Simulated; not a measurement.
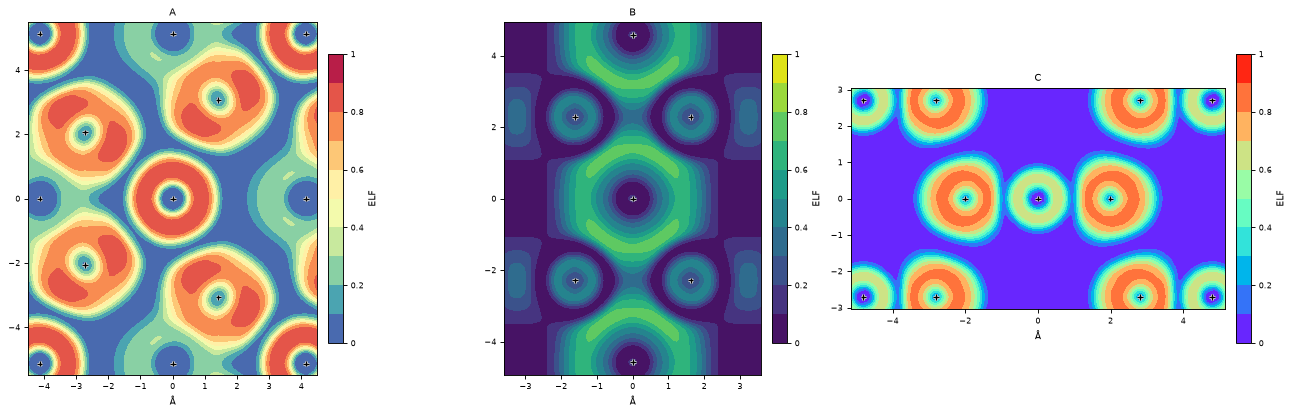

The electron localisation function of 3 systems, each on a plane through atoms (crosses mark nuclei in the plane).

These are results of an electronic-structure code, DFT, PAW plane waves, r2SCAN, not measurements.

System 1: Mg2Ge, the (110) plane of the conventional cell. Space group Fm-3m; built by placing these elements on a known structure type; computed pressure about −3 GPa in this cell.

```
Ge Mg
1.0
     6.47511    0.00000    0.00000
     0.00000    6.47511    0.00000
     0.00000    0.00000    6.47511
Ge Mg
4 8
Direct
  0.00000 0.00000 0.00000
  0.50000 0.50000 0.00000
  0.50000 0.00000 0.50000
  0.00000 0.50000 0.50000
  0.25000 0.25000 0.25000
  0.75000 0.75000 0.25000
  0.75000 0.25000 0.75000
  0.25000 0.75000 0.75000
  0.75000 0.25000 0.25000
  0.25000 0.75000 0.25000
  0.25000 0.25000 0.75000
  0.75000 0.75000 0.75000
```

System 2: TiO2, the (11̄0) plane of the conventional cell. Space group I4₁/amd; computed pressure about −5 GPa in this cell; the program warned that a starting moment wasn't kept; spin-polarised, but the moments vanished.

```xyz
12
Lattice="3.8192 0.0000 0.0000 0.0000 3.8192 0.0000 0.0000 0.0000 9.6016" Properties=species:S:1:pos:R:3 pbc="T T T"
Ti    0.0000    0.0000    0.0000
Ti    1.9096    1.9096    4.8008
Ti    0.0000    1.9096    2.4004
Ti    1.9096    0.0000    7.2012
O     0.0000    0.0000    1.9977
O     1.9096    1.9096    6.7985
O     0.0000    1.9096    4.3981
O     1.9096    0.0000    9.1989
O     0.0000    1.9096    0.4027
O     1.9096    0.0000    5.2035
O     0.0000    0.0000    7.6039
O     1.9096    1.9096    2.8031
```

System 3: BaAg2SnSe4, the (110) plane of the conventional cell. Space group I222; not relaxed (largest force 0.3 eV/Å); computed pressure about 3 GPa in this cell.

```cif
data_structure
_symmetry_space_group_name_H-M 'P 1'
_symmetry_Int_Tables_number 1
_cell_length_a 7.0619
_cell_length_b 7.4430
_cell_length_c 8.2748
_cell_angle_alpha 90.000
_cell_angle_beta 90.000
_cell_angle_gamma 90.000
_cell_volume 434.93
loop_
_atom_site_label
_atom_site_type_symbol
_atom_site_fract_x
_atom_site_fract_y
_atom_site_fract_z
_atom_site_occupancy
Ba1 Ba 0.00000 0.00000 0.00000 1
Ba2 Ba 0.50000 0.50000 0.50000 1
Sn1 Sn 0.00000 0.00000 0.50000 1
Sn2 Sn 0.50000 0.50000 0.00000 1
Ag1 Ag 0.00000 0.50000 0.19269 1
Ag2 Ag 0.50000 0.00000 0.69269 1
Ag3 Ag 0.50000 0.00000 0.30731 1
Ag4 Ag 0.00000 0.50000 0.80731 1
Se1 Se 0.20515 0.19588 0.32798 1
Se2 Se 0.70515 0.69588 0.82798 1
Se3 Se 0.29485 0.30412 0.82798 1
Se4 Se 0.79485 0.80412 0.32798 1
Se5 Se 0.70515 0.30412 0.17202 1
Se6 Se 0.20515 0.80412 0.67202 1
Se7 Se 0.29485 0.69588 0.17202 1
Se8 Se 0.79485 0.19588 0.67202 1
```

Q: Which map belongs to which system?

A: Panel A is system 3, BaAg2SnSe4: the plane holds Ba, Sn and Se. Sn–Se (2.50 Å): the ELF is about 0.60 at the midpoint. Panel B is system 1, Mg2Ge: the plane holds Ge and Mg. Mg–Ge (2.80 Å): the ELF peaks at about 0.75 in the valence shell of Ge, 1.4 Å from its nucleus, and is about 0.75 at the midpoint. Panel C is system 2, TiO2: the plane holds Ti and O. Ti–O (2.00 Å): the ELF peaks at about 0.85 in the valence shell of O, 0.6 Å from its nucleus, and is about 0.20 at the midpoint: no shared electron pair shows on this line.

Timing: 3 timed runs behind this (inputs of 3 to 8 atoms) took 17 s to 2.2 min of wall time each, on one thread (processor not recorded). The program was a development build.
